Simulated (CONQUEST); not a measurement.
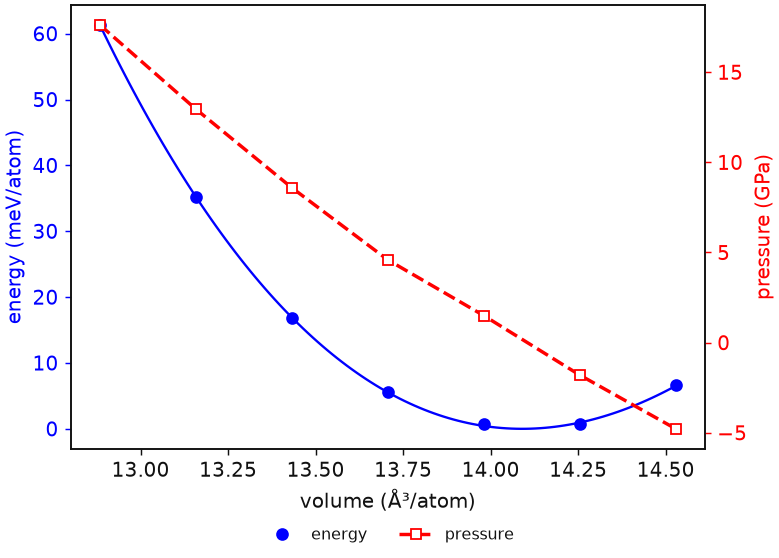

Plotted: energy and pressure against volume for Al₂Ru, space group I4/mmm (No. 139).

Structure:
```
Ru Al
1.0
     3.12084    0.00000    0.00000
     0.00000    3.12084    0.00000
     0.00000    0.00000    8.44361
Ru Al
2 4
Direct
  0.00000 0.00000 0.00000
  0.50000 0.50000 0.50000
  0.00000 0.00000 0.34080
  0.50000 0.50000 0.84080
  0.00000 0.00000 0.65920
  0.50000 0.50000 0.15920
```

How it was computed, with CONQUEST 1.3: DFT in numerical atomic orbitals with pseudopotentials, no spin polarisation; energies at scaled volumes of the given cell, shape and fractions fixed, counted from the fit's minimum, third-order Birch-Murnaghan fit. Level: PBE.

k mesh 9×9×3; occupations Fermi–Dirac; smearing width 0.05 eV; potentials PseudoDojo NC PBE; program settings basis DZP, grid points 32,32,80.

Q: Give the fitted equation-of-state parameters.

A: A third-order Birch–Murnaghan fit gives V0 = 14.09 Å³/atom, B0 = 162 GPa and B′ = 4.5.

Q: Read off the course of the pressure.

A: It falls from 17.62 GPa at volume 12.88 Å³/atom to −4.78 GPa at 14.53 Å³/atom, and changes sign near 14.11 Å³/atom.

Keep in mind: shape and atomic fractions are frozen while scaling, which makes layered, chain and framework solids too stiff.

Cost: the PBE equation of state behind this took 11 min of wall time on one thread of AMD EPYC 9R45 (Zen 5). The host was shared with other jobs.
